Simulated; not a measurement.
## Ag: geometry relaxation (part 1 of 3)

- system: Ag (slab, 16 atoms in the cell)
- method: DFT PBE+D3(BJ), scalar-relativistic, plane waves, PAW, no spin polarisation

The structure derives from an entry of the Crystallography Open Database. The input holds or restrains some coordinates. Figures and captions count atoms from 1; the log counts them from 0 in places.

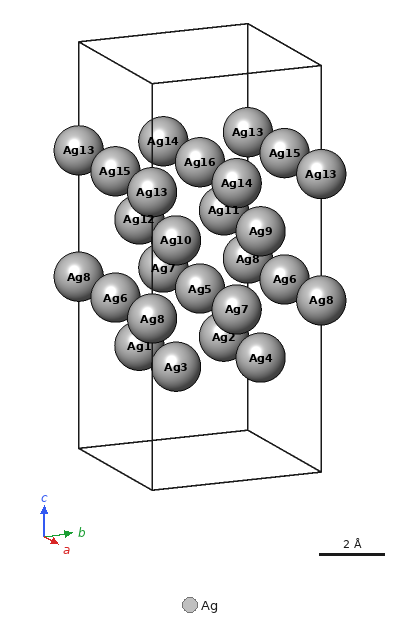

The input geometry (spheres-only view of the cell of the calculation, with the vacuum cut short, seen slightly off an axis; atoms are numbered from 1 in the order of the input). An atom can appear more than once, as a periodic image.

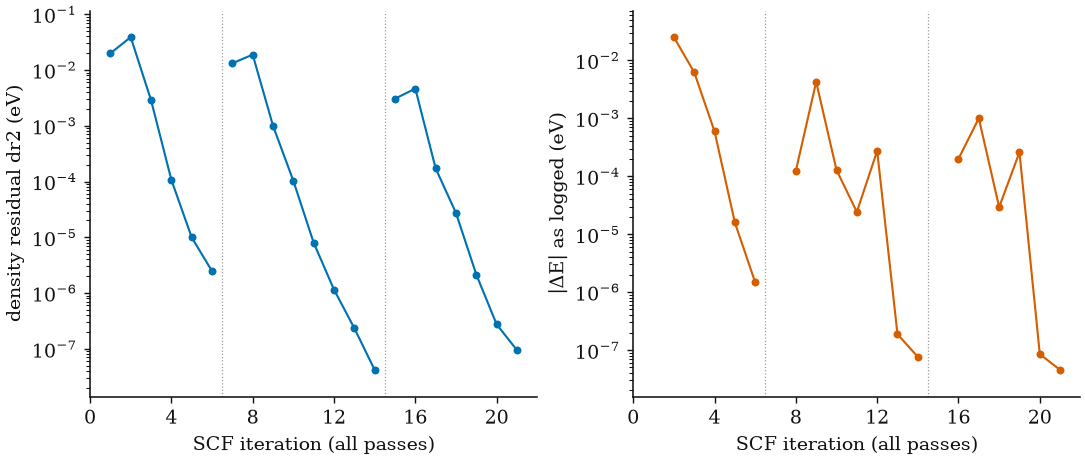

Convergence of the self-consistent field: density residual dr2 and size of the energy change against the SCF iteration. The dotted lines part the SCF passes of the relaxation: geometry steps, rejected trials and re-solves on a re-selected basis. The passes take 6, 8 and 7 iterations.

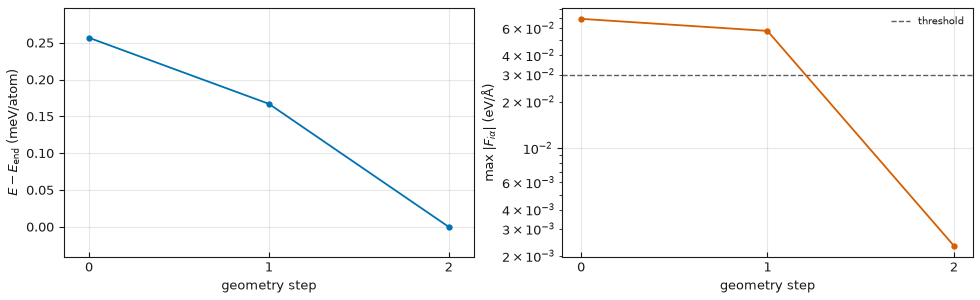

Progress of the restrained relaxation, step by step (the first geometry is step 0 here and step 1 in the log).

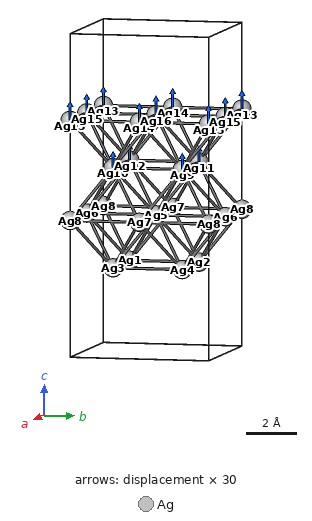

The starting structure with the displacements as blue arrows, magnified 30 times (ball-and-stick view of the cell of the calculation, with the vacuum cut short, seen slightly off an axis). After 2 geometry steps the energy has fallen by 0.3 meV per atom. The largest force component goes from 0.069 to 0.0023 eV/Å. The largest moves, 0.026 Å, are those of Ag13, Ag14, Ag15 and Ag16. The lattice vectors keep their values. Among the contacts that change: Ag5–Ag10 2.880 → 2.896 Å. (Atoms are counted from 1 in the order of the input.)

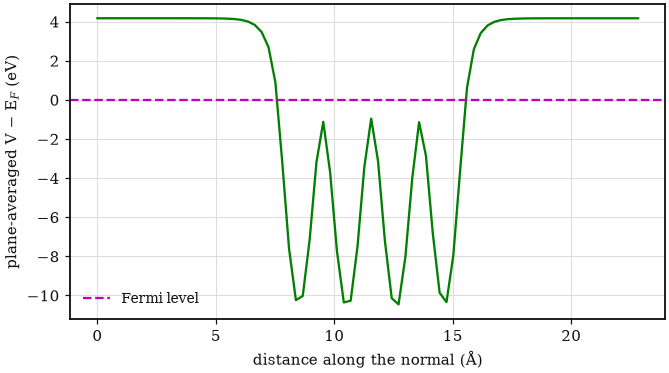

Plane average of the electrostatic potential energy of an electron across the cell, from the Fermi level. The vacuum level lies 4.17 eV above the Fermi level.

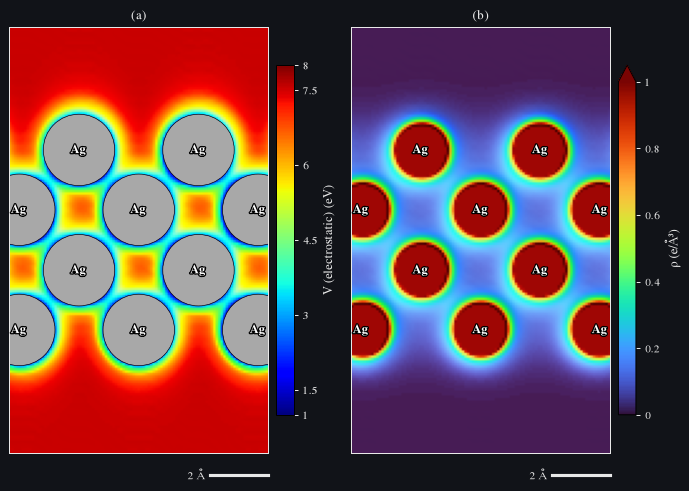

(a) electrostatic potential energy of an electron; (b) valence electron density on the (11̄0) plane of the calculation cell, a cut from vacuum to vacuum. Grey discs, where drawn, cover atomic cores. Atoms in the plane: Ag. Ag–Ag (2.88 Å): ρ at the midpoint is about 0.22 e/Å³. The density dies away to nearly zero in the vacuum. The fields are those of the smooth PAW valence density.

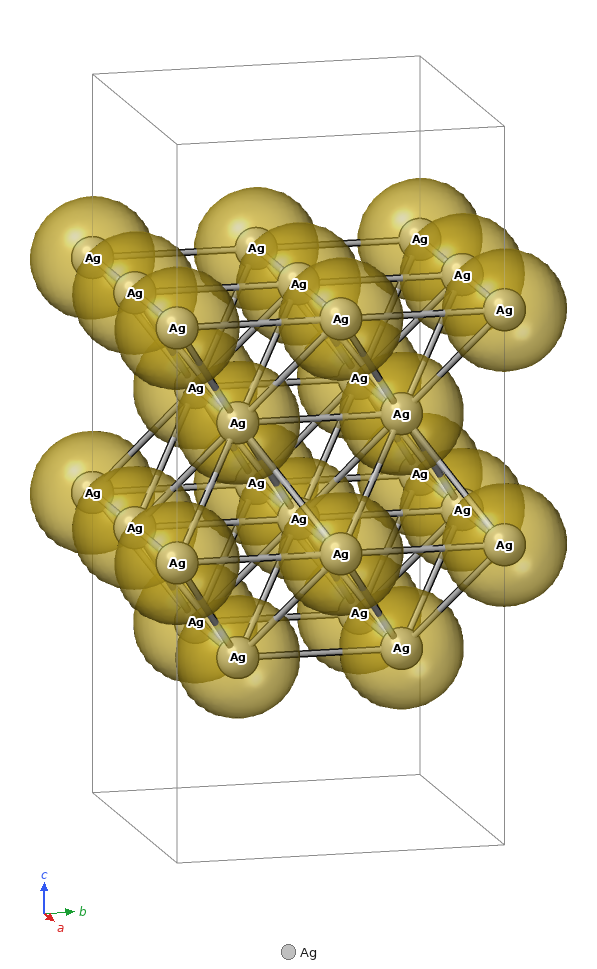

Isosurface of the valence pseudo-density at 0.5 e/Å³ (yellow), seen slightly off an axis. Sticks mark near contacts. At this value the density breaks into separate islands; it holds about 85 % of the electrons treated as valence (semicore included). It is pinched off along the Ag–Ag (2.88 Å) contacts. On the grid the lowest density along these lines, outside the cores, is 0.21 e/Å³ (Ag–Ag, 2.88 Å).

The input that produced these results follows, with the program's output.

Input
```yaml
crystal:
  lattice:
    - [5.760625919, 0.0, 0.0]
    - [0.0, 5.760625919, 0.0]
    - [0.0, 0.0, 23.1100664768]
  atoms:
    - { symbol: Ag, position: [0.25, 0.25, 0.3678050865] }
    - { symbol: Ag, position: [0.25, 0.75, 0.3678050865] }
    - { symbol: Ag, position: [0.75, 0.25, 0.3678050865] }
    - { symbol: Ag, position: [0.75, 0.75, 0.3678050865] }
    - { symbol: Ag, position: [0.5, 0.5, 0.4559350288] }
    - { symbol: Ag, position: [0.5, 0.0, 0.4559350288] }
    - { symbol: Ag, position: [0.0, 0.5, 0.4559350288] }
    - { symbol: Ag, position: [0.0, 0.0, 0.4559350288] }
    - { symbol: Ag, position: [0.75, 0.75, 0.5440649712] }
    - { symbol: Ag, position: [0.75, 0.25, 0.5440649712] }
    - { symbol: Ag, position: [0.25, 0.75, 0.5440649712] }
    - { symbol: Ag, position: [0.25, 0.25, 0.5440649712] }
    - { symbol: Ag, position: [0.0, 0.0, 0.6321949135] }
    - { symbol: Ag, position: [0.0, 0.5, 0.6321949135] }
    - { symbol: Ag, position: [0.5, 0.0, 0.6321949135] }
    - { symbol: Ag, position: [0.5, 0.5, 0.6321949135] }
basis:
  ecutwfc: 420
kpoints:
  mp_grid: { grid: [5, 5, 1] }
hamiltonian:
  xc: pbe
  dispersion: d3bj
scf:
  occupations: { method: gaussian, width: 0.1 }
output:
  forces: true
  eigenvalues: true
  write_density: true
  write_potential: true
  elf: true
  volumetric_format: npy
relax:
  adjacent_minimum: "off"
  f_tol: 0.03
  max_steps: 70
  constraints: [{ sites: [0, 1, 2, 3, 4, 5, 6, 7] }]
efield:
  axis: 3
  dipole_correction: true
```

Launched with:
```bash
dft run input.yaml --threads 4 --pin off --max-ram 10240MiB --backend cpu --events-out ev --progress --plain --runs-dir out
```

Log
```
Engine: dft, x86_64-unknown-linux-gnu
Pseudopotentials: kind: paw
Pseudopotential: Ag, paw, valence charge 19, recommended cutoff 420 eV (normal), Ag.paw
Functional definition: PBE
  parameter kappa = 0.804
  parameter beta = 0.06672455060314922
  exchange = pbe_x(kappa = kappa, mu = beta*pi^2/3)
  correlation = pbe_c(beta = beta)
Crystal: 16 atoms, lattice volume = 766.903 Å³
Basis set: ecut = 420 eV, 15065 PW (Γ), exchange–correlation on 80×80×320 points (8 copies of the dense FFT grid, shifted against one another)
Bands: 183, of which v1, the nominal top of the filled ones, is band 152 counted from 1 (151 counted from 0)
Symmetry: 32 space group operations
k-points: 6 of 25
Non-local potential: Ag, projectors of the file, l = 0: 3, l = 1: 2, l = 2: 2, l = 3: 1
PAW form: soft (Blöchl's): semilocal exchange-correlation on the pseudo side does not see the compensation charge
PAW one-centre angular grid: Ag, 590 points (default); XC on 64 Gauss nodes
Initial density: superposition of atomic densities (neutral atoms: chi_scale 0, normalization atom), corrected by the library's trained network
Initial wavefunctions: pseudopotential atomic-orbital guess
Functional: x = pbe(κ = 0.804, μ = 0.2195149727645171), c = pbe(β = 0.06672455060314922)
SCF iter   1: F=—  HF=-121452.162825 eV  |F-HF|=—  |Δ(HF+E_count)|=         —  Δρ=1.03e-3  dr2=1.99e-2  ethr=1.77e-3  p=0.000 e·Å  D=3.34e-14 V/Å  ΔV_dip=-0.00 eV  dr2_dipole=2.87e-8  V_vac-E_F(+/−)=4.10/4.10 eV  ⟨swp⟩=6.3  Hψ=4312  notcnv=0  defer=34
efield: sawtooth ramp at fractional position 0.9500 (placed from the atoms, in the widest stretch of the axis that holds none; the zero of the levels goes with the place), width 0.1000; the density the first Hamiltonian is built on has a dipole p = 0.000 e·Å; the dipole correction subtracts the counter field D = 3.34e-14 V/Å, which shifts the + side's vacuum level by -0.00 eV against the − side's; the planar-averaged density in the ramp window peaks in size at 5.4e-6 e/Å³
preconditioner: auto → LDOS  [metal: Δε(μ)=0.075 eV  Ē_g=8.959 eV  σ=0.100 eV  W_gap=0.40  n_scr=156 (ndim 8)  ℏωp=17.8 eV  f_vac=0.595  D(μ)=3.35/eV (n_scr^D=6)  β→1.0]
SCF iter   2: F=—  HF=-121452.188003 eV  |F-HF|=—  |Δ(HF+E_count)|=   2.52e-2  Δρ=1.41e-3  dr2=3.89e-2  ethr=6.53e-6  p=0.000 e·Å  D=5.85e-6 V/Å  ΔV_dip=-0.00 eV  dr2_dipole=3.98e-8  V_vac-E_F(+/−)=4.16/4.16 eV  ⟨swp⟩=3.0  Hψ=2519  notcnv=0  defer=107
SCF iter   3: F=—  HF=-121452.181763 eV  |F-HF|=—  |Δ(HF+E_count)|=   6.24e-3  Δρ=4.84e-4  dr2=2.88e-3  ethr=6.53e-6  p=0.000 e·Å  D=4.02e-6 V/Å  ΔV_dip=-0.00 eV  dr2_dipole=9.35e-9  V_vac-E_F(+/−)=4.16/4.16 eV  ⟨swp⟩=2.2  Hψ=1499  notcnv=0  defer=107
SCF iter   4: F=—  HF=-121452.181167 eV  |F-HF|=—  |Δ(HF+E_count)|=   5.95e-4  Δρ=8.42e-5  dr2=1.07e-4  ethr=9.47e-7  p=0.000 e·Å  D=2.29e-6 V/Å  ΔV_dip=-0.00 eV  dr2_dipole=3.18e-12  V_vac-E_F(+/−)=4.16/4.16 eV  ⟨swp⟩=2.0  Hψ=1498  notcnv=0  defer=107
iter 5 did not close the SCF: its close was put off for the readings that it lacked (scf_convergence_deferred on its scf_iter line)
SCF iter   5: F=-121452.181149 eV  HF=-121452.181152 eV  |F-HF|=2.75e-6  |Δ(HF+E_count)|=   1.59e-5  Δρ=3.16e-5  dr2=9.95e-6  ethr=3.52e-8  p=0.000 e·Å  D=1.38e-6 V/Å  ΔV_dip=-0.00 eV  dr2_dipole=9.09e-11  V_vac-E_F(+/−)=4.16/4.16 eV  ⟨swp⟩=3.2  Hψ=1963  notcnv=0  defer=106
SCF iter   6: F=-121452.181152 eV  HF=-121452.181153 eV  |F-HF|=1.36e-6  |Δ(HF+E_count)|=   1.47e-6  Δρ=1.78e-5  dr2=2.47e-6  ethr=3.27e-9  p=0.000 e·Å  D=7.33e-7 V/Å  ΔV_dip=-0.00 eV  dr2_dipole=8.44e-12  V_vac-E_F(+/−)=4.17/4.17 eV  ⟨swp⟩=18.8  Hψ=9869  notcnv=0
SCF 1 converged in 6 iterations: F = -121452.181152 eV  dr2 = 2.47e-6
  greatest PAW one-centre occupation: 1.000 electrons in one spin orbital (limit 2), on the Ag atom at site 7 (counted from 0), in its partial waves of l = 0
relax step   1: F+E_penalty+E_count = -121452.18115161 eV  Δ(F+E_penalty+E_count) = +0.000e0 eV  max|allowed force component| = 6.895e-2 eV/Å  Δτ_max = 0.0000 Å  (6 SCF iters, dr2 threshold 2.25e-5 eV, accepted)
Initial density: handed on by an earlier stage of this run
Initial wavefunctions: those handed on with the density
iter 1 solved again at ethr=4.08e-6 eV; its pass at ethr=3.10e-3 eV (dr2=1.24e-2 eV) is discarded
SCF iter   1: F=—  HF=-121452.187086 eV  |F-HF|=—  |Δ(HF+E_count)|=         —  Δρ=1.29e-3  dr2=1.32e-2  ethr=4.08e-6  p=0.000 e·Å  D=1.11e-6 V/Å  ΔV_dip=-0.00 eV  dr2_dipole=1.11e-6  V_vac-E_F(+/−)=4.18/4.18 eV  ⟨swp⟩=3.0  Hψ=3857  notcnv=0  defer=138
efield: sawtooth ramp at fractional position 0.9500 (handed on by an earlier solve), width 0.1000; the density the first Hamiltonian is built on has a dipole p = 0.000 e·Å; the dipole correction subtracts the counter field D = 1.11e-6 V/Å, which shifts the + side's vacuum level by -0.00 eV against the − side's; the planar-averaged density in the ramp window peaks in size at 1.1e-6 e/Å³
preconditioner: auto → LDOS  [metal: Δε(μ)=0.087 eV  Ē_g=8.936 eV  σ=0.100 eV  W_gap=0.46  n_scr=156 (ndim 8)  ℏωp=17.8 eV  f_vac=0.594  D(μ)=3.26/eV (n_scr^D=6)  β→1.0]
SCF iter   2: F=—  HF=-121452.187210 eV  |F-HF|=—  |Δ(HF+E_count)|=   1.24e-4  Δρ=1.19e-3  dr2=1.89e-2  ethr=4.08e-6  p=0.003 e·Å  D=6.20e-4 V/Å  ΔV_dip=-0.01 eV  dr2_dipole=4.25e-4  V_vac-E_F(+/−)=4.16/4.17 eV  ⟨swp⟩=2.0  Hψ=1764  notcnv=0  defer=138
SCF iter   3: F=—  HF=-121452.182965 eV  |F-HF|=—  |Δ(HF+E_count)|=   4.25e-3  Δρ=2.54e-4  dr2=1.00e-3  ethr=4.08e-6  p=0.000 e·Å  D=5.66e-5 V/Å  ΔV_dip=-0.00 eV  dr2_dipole=1.81e-4  V_vac-E_F(+/−)=4.17/4.18 eV  ⟨swp⟩=2.0  Hψ=1638  notcnv=0  defer=138
SCF iter   4: F=—  HF=-121452.182836 eV  |F-HF|=—  |Δ(HF+E_count)|=   1.28e-4  Δρ=1.02e-4  dr2=1.03e-4  ethr=3.30e-7  p=0.000 e·Å  D=2.83e-5 V/Å  ΔV_dip=-0.00 eV  dr2_dipole=1.24e-6  V_vac-E_F(+/−)=4.17/4.17 eV  ⟨swp⟩=2.0  Hψ=1602  notcnv=0  defer=138
SCF iter   5: F=—  HF=-121452.182861 eV  |F-HF|=—  |Δ(HF+E_count)|=   2.42e-5  Δρ=2.37e-5  dr2=7.97e-6  ethr=3.37e-8  p=-0.000 e·Å  D=-1.59e-5 V/Å  ΔV_dip=0.00 eV  dr2_dipole=4.43e-7  V_vac-E_F(+/−)=4.17/4.17 eV  ⟨swp⟩=2.3  Hψ=1488  notcnv=0  defer=138
SCF iter   6: F=—  HF=-121452.182587 eV  |F-HF|=—  |Δ(HF+E_count)|=   2.74e-4  Δρ=7.93e-6  dr2=1.15e-6  ethr=2.62e-9  p=-0.000 e·Å  D=-3.27e-5 V/Å  ΔV_dip=0.00 eV  dr2_dipole=2.65e-7  V_vac-E_F(+/−)=4.17/4.17 eV  ⟨swp⟩=2.0  Hψ=1493  notcnv=0  defer=138
SCF iter   7: F=—  HF=-121452.182587 eV  |F-HF|=—  |Δ(HF+E_count)|=   1.87e-7  Δρ=3.70e-6  dr2=2.34e-7  ethr=3.79e-10  p=-0.000 e·Å  D=-4.91e-5 V/Å  ΔV_dip=0.00 eV  dr2_dipole=9.34e-8  V_vac-E_F(+/−)=4.17/4.17 eV  ⟨swp⟩=2.0  Hψ=1479  notcnv=0  defer=138
SCF iter   8: F=-121452.182587 eV  HF=-121452.182587 eV  |F-HF|=2.30e-8  |Δ(HF+E_count)|=   7.59e-8  Δρ=2.01e-6  dr2=4.17e-8  ethr=3.29e-11  p=-0.000 e·Å  D=-6.07e-5 V/Å  ΔV_dip=0.00 eV  dr2_dipole=1.23e-8  V_vac-E_F(+/−)=4.17/4.17 eV  ⟨swp⟩=18.2  Hψ=8395  notcnv=0
SCF 2 converged in 8 iterations: F = -121452.182587 eV  dr2 = 4.17e-8
relax step   2: F+E_penalty+E_count = -121452.18258723 eV  Δ(F+E_penalty+E_count) = -1.436e-3 eV  max|allowed force component| = 5.759e-2 eV/Å  Δτ_max = 0.0490 Å  (8 SCF iters, accepted)
SCF iter   1: F=—  HF=-121452.186351 eV  |F-HF|=—  |Δ(HF+E_count)|=         —  Δρ=6.03e-4  dr2=3.06e-3  ethr=9.38e-6  p=-0.000 e·Å  D=-6.10e-5 V/Å  ΔV_dip=0.00 eV  dr2_dipole=3.54e-5  V_vac-E_F(+/−)=4.17/4.17 eV  ⟨swp⟩=3.0  Hψ=2358  notcnv=0  defer=138
efield: sawtooth ramp at fractional position 0.9500 (handed on by an earlier solve), width 0.1000; the density the first Hamiltonian is built on has a dipole p = -0.000 e·Å; the dipole correction subtracts the counter field D = -6.10e-5 V/Å, which shifts the + side's vacuum level by +0.00 eV against the − side's; the planar-averaged density in the ramp window peaks in size at 8.0e-7 e/Å³
preconditioner: auto → LDOS  [metal: Δε(μ)=0.079 eV  Ē_g=8.944 eV  σ=0.100 eV  W_gap=0.42  n_scr=156 (ndim 8)  ℏωp=17.8 eV  f_vac=0.594  D(μ)=3.30/eV (n_scr^D=6)  β→1.0]
SCF iter   2: F=—  HF=-121452.186550 eV  |F-HF|=—  |Δ(HF+E_count)|=   2.00e-4  Δρ=5.96e-4  dr2=4.64e-3  ethr=1.01e-6  p=-0.001 e·Å  D=-2.35e-4 V/Å  ΔV_dip=0.01 eV  dr2_dipole=1.21e-6  V_vac-E_F(+/−)=4.18/4.17 eV  ⟨swp⟩=2.2  Hψ=2079  notcnv=0  defer=138
SCF iter   3: F=—  HF=-121452.185549 eV  |F-HF|=—  |Δ(HF+E_count)|=   1.00e-3  Δρ=1.26e-4  dr2=1.72e-4  ethr=1.01e-6  p=-0.000 e·Å  D=-5.16e-5 V/Å  ΔV_dip=0.00 eV  dr2_dipole=2.20e-5  V_vac-E_F(+/−)=4.17/4.17 eV  ⟨swp⟩=2.0  Hψ=1623  notcnv=0  defer=138
SCF iter   4: F=—  HF=-121452.185520 eV  |F-HF|=—  |Δ(HF+E_count)|=   2.93e-5  Δρ=5.46e-5  dr2=2.72e-5  ethr=5.66e-8  p=-0.000 e·Å  D=-5.97e-5 V/Å  ΔV_dip=0.00 eV  dr2_dipole=1.05e-6  V_vac-E_F(+/−)=4.17/4.17 eV  ⟨swp⟩=3.0  Hψ=1774  notcnv=0  defer=138
SCF iter   5: F=—  HF=-121452.185260 eV  |F-HF|=—  |Δ(HF+E_count)|=   2.59e-4  Δρ=1.19e-5  dr2=2.14e-6  ethr=8.95e-9  p=-0.000 e·Å  D=-5.84e-5 V/Å  ΔV_dip=0.00 eV  dr2_dipole=3.93e-8  V_vac-E_F(+/−)=4.17/4.17 eV  ⟨swp⟩=2.0  Hψ=1484  notcnv=0  defer=138
SCF iter   6: F=—  HF=-121452.185260 eV  |F-HF|=—  |Δ(HF+E_count)|=   8.47e-8  Δρ=4.44e-6  dr2=2.74e-7  ethr=7.04e-10  p=-0.000 e·Å  D=-5.66e-5 V/Å  ΔV_dip=0.00 eV  dr2_dipole=5.90e-8  V_vac-E_F(+/−)=4.17/4.17 eV  ⟨swp⟩=2.0  Hψ=1494  notcnv=0  defer=138
SCF iter   7: F=-121452.185260 eV  HF=-121452.185260 eV  |F-HF|=8.05e-8  |Δ(HF+E_count)|=   4.52e-8  Δρ=1.98e-6  dr2=9.44e-8  ethr=3.29e-11  p=-0.000 e·Å  D=-5.23e-5 V/Å  ΔV_dip=0.00 eV  dr2_dipole=3.70e-8  V_vac-E_F(+/−)=4.17/4.17 eV  ⟨swp⟩=17.5  Hψ=8468  notcnv=0
SCF 3 converged in 7 iterations: F = -121452.185260 eV  dr2 = 9.44e-8
```

A run of the PBE+D3(BJ) relaxation behind this (16 atoms in its input) needed 81 s of wall time on 4 threads of Intel Xeon at 2.7 GHz, with a peak memory of 2.8 GiB. The host was shared with other jobs. The program was a development build.
